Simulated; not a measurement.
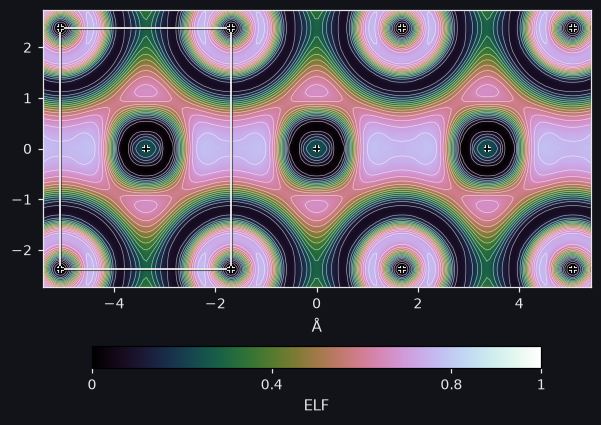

The electron localisation function on a plane through atoms (crosses mark nuclei in the plane).

All numbers below come from an electronic-structure code, DFT r2SCAN, scalar-relativistic, plane waves, PAW.

Candidates:
A. Si (slab), a = 3.83 Å, b = 3.83 Å, c = 34.83 Å, α = 90.00°, β = 90.00°, γ = 120.00°. Changed on purpose from its base cell (repeats removed: -2); not relaxed (largest force 0.9 eV/Å).
B. Zn₄Se₃ (slab), a = 4.01 Å, b = 4.01 Å, c = 23.50 Å, α = 90.00°, β = 90.00°, γ = 90.00°. 
C. ScAl, a = 3.37 Å, b = 3.37 Å, c = 3.37 Å, α = 90.00°, β = 90.00°, γ = 90.00°. Space group Pm-3m; a cell that goes back to a database of computed crystals (as listed there, or changed since), not necessarily the ambient phase.

> Which candidate gave the map?

Candidate C: ScAl on the (11̄0) plane of the conventional cell, which holds Sc and Al. Sc–Al (2.92 Å): the ELF peaks at about 0.60 in the valence shell of Al, 1.1 Å from its nucleus, and is about 0.30 at the midpoint; no shared electron pair shows on this line.

Wall times: r2SCAN cell relaxation (2 atoms), 28 s; r2SCAN single point (2 runs, 7 to 14 atoms), 96 to 98 s each. They ran on one thread of Intel Xeon at 2.7 GHz. The times give a sense of scale, and aren't a controlled comparison. The hosts were shared with other jobs. The program was a development build.
